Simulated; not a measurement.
The coordinates of a crystal:

```xyz
3
Lattice="5.1057 0.0000 0.0000 -2.5529 4.4217 0.0000 0.0000 0.0000 3.2600" Properties=species:S:1:pos:R:3 pbc="T T T"
Na    0.0000    0.0000    0.0000
Hg    2.5529    1.4739    1.6300
Hg    0.0000    2.9478    1.6300
```

Q: What crystal do these data define?

A: The formula is NaHg2. Space group: P6/mmm (No. 191). Lattice: primitive hexagonal. Prototype: AlB₂ type. Atoms per cell: 3 (1 Na, 2 Hg).

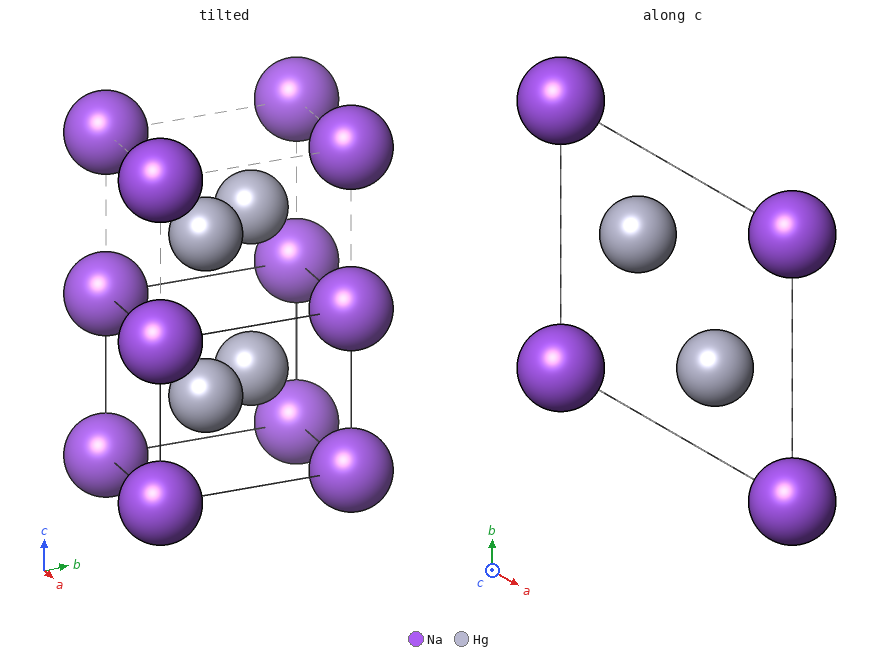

View slightly off an axis and along the c axis, drawn as a spheres-only model. One conventional unit cell is drawn solid; the view covers 1×1×2 cells.

The model was built from a structure listed in the Materials Project. Earlier steps of the study may have refined or changed the cell and positions. The program was used for an electronic-structure calculation on it.

Timing: the PBE single point behind this (3 atoms in its input) took 1.9 s of wall time on one thread of Intel Xeon 6975P-C (Granite Rapids), with a peak memory of 0.4 GiB. The host was shared, and the program was a development build.
